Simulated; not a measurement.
## Run report: GePb3O5, band-structure calculation (part 2 of 2)

The same run, continued: GePb3O5 (Cmm2, 9 atoms in the cell); DFT, HSE06, plane waves, PAW, no spin polarisation; cutoff 420 eV, 4×4×4 k-mesh, fixed occupations. The structure derives from a Materials Project entry. The geometry comes from this level: r2scan-rvv10.

Geometry of the input (Å; fractional positions):
```
3.7148  -3.7767  0.0000
3.7148  3.7767  0.0000
0.0000  0.0000  5.4391
Ge 0.0000  0.0000  0.4828
Pb 0.5000  0.5000  0.4530
Pb 0.5000  -0.0000  0.9779
Pb 0.0000  0.5000  0.9779
O  0.8131  0.1869  0.2899
O  0.8090  0.8090  0.6724
O  0.1910  0.1910  0.6724
O  0.1869  0.8131  0.2899
O  0.5000  0.5000  0.0336
```

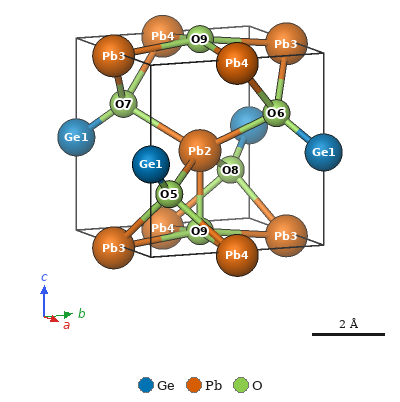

Figure 1. The input geometry (ball-and-stick view of the cell of the calculation, seen slightly off an axis; atoms are numbered from 1 in the order of the input). An atom can appear more than once, as a periodic image.

Output, continued
```
--- Forces (eV/Å), atoms counted from 1 ---
  atom   1  Ge     0.00000000     0.00000000    -0.00440618
  atom   2  Pb     0.00000000     0.00000000    -0.16229542
  atom   3  Pb     0.00000000     0.00000000     0.02356332
  atom   4  Pb     0.00000000     0.00000000     0.02356332
  atom   5  O      0.00000000    -0.11234291     0.08308353
  atom   6  O      0.13321280     0.00000000    -0.08332913
  atom   7  O     -0.13321280     0.00000000    -0.08332913
  atom   8  O      0.00000000     0.11234291     0.08308353
  atom   9  O      0.00000000     0.00000000     0.12010743
  max |Σ_I F_I| component: 4.13e-5 eV/Å
--- Stress (GPa, compression-positive) ---
        1.474629       0.000000       0.000000
        0.000000       1.357953       0.000000
        0.000000       0.000000       1.181374
  P = ⅓ Tr σ = 1.3380 GPa (13.380 kbar)
--- Band table (eV; the first three rows and the last of 21) ---
  k-point 0: bands = ["-19.2493", "-19.2477", "-19.2431", "-18.9798", "-18.9613", "-13.2426", "-11.7702", "-11.7332", "-11.6888", "-11.0465", "-9.7610", "-9.7014", "-9.6885", "-9.6881", "-9.6792", "-9.5772", "-9.5599", "-9.5576", "-9.5350", "-9.4775", "-9.4589", "-9.3673", "-9.3178", "-9.2913", "-8.5541", "-1.5550", "0.2385", "0.4590", "2.2614", "2.3373", "2.4461", "2.5306", "4.3539", "4.3619", "4.3851", "4.4147", "4.4350", "4.4979", "5.2865", "5.3922", "5.6687", "6.2691", "6.7132", "11.3422", "11.4960", "11.7473", "14.5267", "14.5884", "14.6151"]
  k-point 1: bands = ["-19.2493", "-19.2477", "-19.2433", "-18.9798", "-18.9612", "-13.2011", "-11.8236", "-11.7399", "-11.6947", "-10.9900", "-9.7618", "-9.7235", "-9.6812", "-9.6805", "-9.6726", "-9.5764", "-9.5599", "-9.5516", "-9.5506", "-9.4856", "-9.4650", "-9.3746", "-9.2979", "-9.2917", "-8.6016", "-1.3856", "0.0348", "0.5704", "1.6203", "2.2130", "2.3644", "2.6462", "3.8403", "4.1123", "4.1886", "4.7740", "4.7886", "4.8758", "5.4381", "5.7539", "5.8525", "6.7411", "7.0510", "11.2247", "11.5674", "12.0053", "14.0295", "14.0724", "14.4321"]
  k-point 2: bands = ["-19.2493", "-19.2477", "-19.2435", "-18.9798", "-18.9610", "-13.1562", "-11.8792", "-11.7465", "-11.7005", "-10.9321", "-9.7667", "-9.7411", "-9.6737", "-9.6691", "-9.6640", "-9.5755", "-9.5697", "-9.5599", "-9.5492", "-9.4882", "-9.4717", "-9.3899", "-9.2907", "-9.2784", "-8.6493", "-1.2218", "-0.0055", "0.7019", "1.0279", "2.0886", "2.2057", "2.7270", "3.4013", "4.1658", "4.4685", "4.5680", "4.7523", "5.0592", "5.7147", "5.9264", "6.4259", "7.0864", "7.5148", "11.1250", "11.9511", "12.5800", "12.9749", "13.1652", "13.4386"]
  k-point 20: bands = ["-19.2499", "-19.2483", "-19.2436", "-18.9795", "-18.9610", "-13.1736", "-11.7706", "-11.7302", "-11.6808", "-10.6015", "-9.7563", "-9.7323", "-9.7114", "-9.6791", "-9.6682", "-9.6544", "-9.6348", "-9.5532", "-9.5531", "-9.5512", "-9.4414", "-9.3874", "-9.3137", "-9.2930", "-8.9621", "-0.7447", "-0.6776", "-0.5514", "-0.3694", "3.6456", "3.6579", "3.8559", "4.3468", "4.3913", "4.3984", "4.6815", "4.7544", "4.9552", "5.0086", "5.0374", "7.1780", "7.2779", "7.5140", "10.3908", "11.6215", "11.8259", "12.0471", "14.4342", "14.7079"]
```

File rho_z.tsv
```
# z_ang	rho[e/angstrom^3]
# format = dft-planar-average/11
# lattice	3.714772000	-3.776667036	0.000000000
# lattice	3.714772000	3.776667036	0.000000000
# lattice	0.000000000	0.000000000	5.439051779
# sites	9
# site	32	0.000000000	0.000000000	2.626014190
# site	82	3.714772000	0.000000000	2.464059759
# site	82	1.857386000	-1.888333518	5.319117567
# site	82	1.857386000	1.888333518	5.319117567
# site	8	3.714772000	-2.365265480	1.576781719
# site	8	6.010163165	0.000000000	3.657095068
# site	8	1.419380835	0.000000000	3.657095068
# site	8	3.714772000	2.365265480	1.576781719
# site	8	3.714772000	0.000000000	0.182897910
0.000000	9.884161e-1
0.135976	9.135896e-1
0.271953	7.740406e-1
0.407929	6.071173e-1
0.543905	4.487583e-1
0.679881	3.295605e-1
0.815858	2.660694e-1
0.951834	2.580780e-1
1.087810	3.030710e-1
1.223787	3.908020e-1
1.359763	4.898485e-1
1.495739	5.639698e-1
1.631716	5.956171e-1
1.767692	5.891225e-1
1.903668	5.663534e-1
2.039644	5.607728e-1
2.175621	6.109421e-1
2.311597	7.472260e-1
2.447573	9.492809e-1
2.583550	1.081045e0
2.719526	9.928389e-1
2.855502	7.466959e-1
2.991478	5.332788e-1
3.127455	4.405712e-1
3.263431	4.472184e-1
3.399407	4.994193e-1
3.535384	5.462941e-1
3.671360	5.533021e-1
3.807336	5.078172e-1
3.943313	4.196319e-1
4.079289	3.194665e-1
4.215265	2.447529e-1
4.351241	2.149030e-1
4.487218	2.316481e-1
4.623194	2.954462e-1
4.759170	4.052001e-1
4.895147	5.512568e-1
5.031123	7.155978e-1
5.167099	8.693546e-1
5.303075	9.721691e-1
```

File v_z.tsv
```
# z_ang	v_es[eV]	v_tot[eV]
# format = dft-planar-average/11
# xc	hse06
# density_cutoff_ev	1680
# datasets	Ge=:simpson_from_first_knot:soft:fock:shift=0	Pb=:simpson_from_first_knot:soft:fock:shift=0	O=:simpson_from_first_knot:soft:fock:shift=0
# lattice	3.714772000	-3.776667036	0.000000000
# lattice	3.714772000	3.776667036	0.000000000
# lattice	0.000000000	0.000000000	5.439051779
# sites	9
# site	32	0.000000000	0.000000000	2.626014190
# site	82	3.714772000	0.000000000	2.464059759
# site	82	1.857386000	-1.888333518	5.319117567
# site	82	1.857386000	1.888333518	5.319117567
# site	8	3.714772000	-2.365265480	1.576781719
# site	8	6.010163165	0.000000000	3.657095068
# site	8	1.419380835	0.000000000	3.657095068
# site	8	3.714772000	2.365265480	1.576781719
# site	8	3.714772000	0.000000000	0.182897910
0.000000	-5.489681e-1	-1.029604e1
0.135976	-4.409335e-1	-1.005381e1
0.271953	2.737413e-1	-9.051498e0
0.407929	1.690263e0	-7.226153e0
0.543905	3.771983e0	-4.690689e0
0.679881	6.203008e0	-1.838529e0
0.815858	8.418598e0	6.877053e-1
0.951834	9.289489e0	1.720597e0
1.087810	8.792113e0	1.206491e0
1.223787	7.910982e0	1.645708e-1
1.359763	6.871641e0	-9.887942e-1
1.495739	5.734658e0	-2.247991e0
1.631716	4.596680e0	-3.578086e0
1.767692	3.645768e0	-4.698720e0
1.903668	3.028053e0	-5.447146e0
2.039644	2.826266e0	-5.725373e0
2.175621	2.992680e0	-5.576985e0
2.311597	3.053195e0	-5.487490e0
2.447573	2.840666e0	-5.649302e0
2.583550	2.805404e0	-5.621171e0
2.719526	2.989540e0	-5.345244e0
2.855502	3.489706e0	-4.742769e0
2.991478	4.073488e0	-4.067241e0
3.127455	4.452897e0	-3.615733e0
3.263431	4.955926e0	-3.050511e0
3.399407	5.567185e0	-2.378031e0
3.535384	6.054211e0	-1.806623e0
3.671360	6.481258e0	-1.256888e0
3.807336	7.073847e0	-5.068750e-1
3.943313	7.832473e0	4.441321e-1
4.079289	8.572302e0	1.285484e0
4.215265	9.153037e0	1.957108e0
4.351241	8.951302e0	1.844847e0
4.487218	7.493808e0	2.225040e-1
4.623194	5.567834e0	-2.059494e0
4.759170	3.820097e0	-4.274315e0
4.895147	2.476407e0	-6.133437e0
5.031123	1.343109e0	-7.741016e0
5.167099	4.082471e-1	-9.059205e0
5.303075	-2.256112e-1	-9.917803e0
```

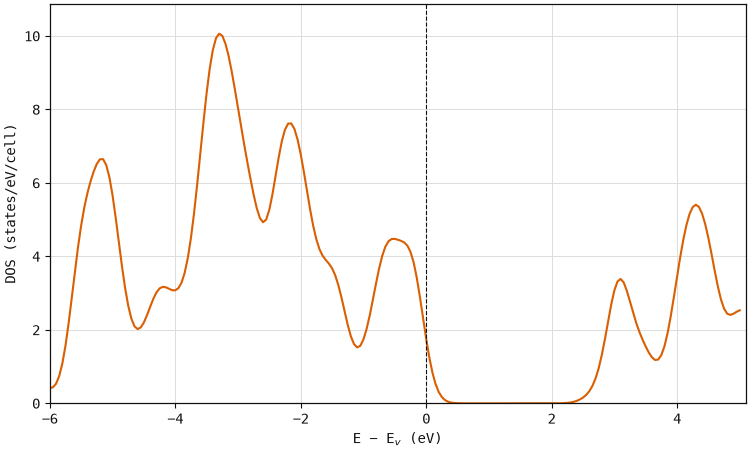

Figure 2. Density of states (the curve is built from the levels of the k mesh with Gaussians 0.4 eV wide, which also blur the band edges), with energies from the valence-band top. There is a gap of 2.61 eV on the k-point mesh. Small ripples come from the finite k-point mesh.

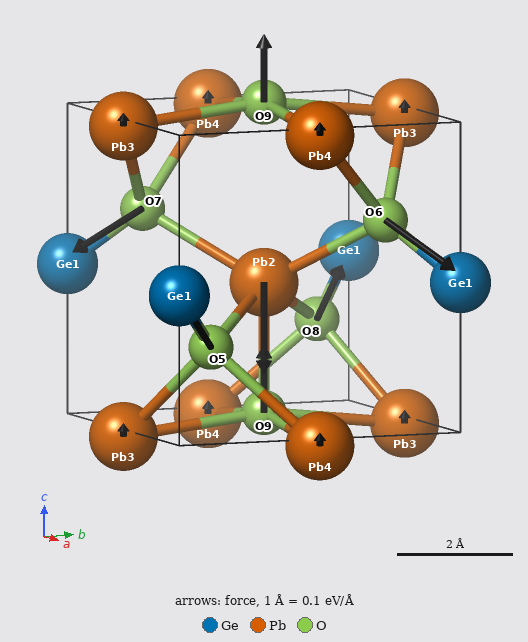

Figure 3. Forces on the atoms as black arrows (ball-and-stick view of the cell of the calculation, seen slightly off an axis; atoms are numbered from 1 in the order of the input); the smallest are left out. The largest act on Pb2 (0.16 eV/Å); O6, O7 (0.16 eV/Å); O5, O8 (0.14 eV/Å); O9 (0.12 eV/Å). The geometry is not a stationary point of this energy.

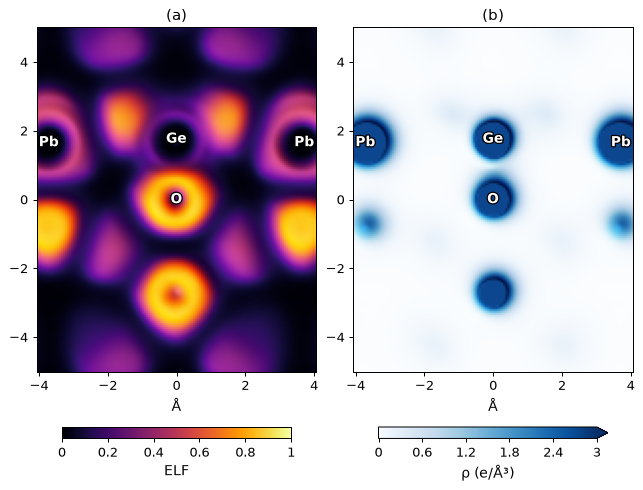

Figure 4. (a) ELF; (b) valence electron density on the (011) plane of the conventional cell. The section cuts through Ge, Pb and O sites. Ge–O (1.76 Å): ρ is about 1.1 e/Å³ halfway; the ELF is about 0.55 at the midpoint. Away from the nuclei the density in this plane falls to 0.01 e/Å³ at its lowest. The fields are those of the smooth PAW valence density.

Key numbers

| quantity | value |
| --- | --- |
| outcome | converged |
| space group (tolerance 0.01 Å) | Cmm2 (35) |
| electrons treated | 86 |
| free energy | −42859.8426 eV |
| Fermi energy | 7.785 eV |
| gap on the k-point mesh | 2.61 eV |
| pressure | 1.34 GPa |
| largest force (length of the vector) | 0.162 eV/Å |
| wall time | 9 min (CPU time 32 min) |
| peak memory | 3.8 GiB |

Notes

Warnings of the run: the exchange loop's threshold is looser than advised for the stress; the SCF threshold is looser than advised for the printed stress. Spin–orbit coupling is left out, which matters for Pb.

Hardware used: 4 threads of Intel Xeon at 2.5 GHz (Skylake/Cascade Lake). The host was shared with other jobs. The program was a development build.
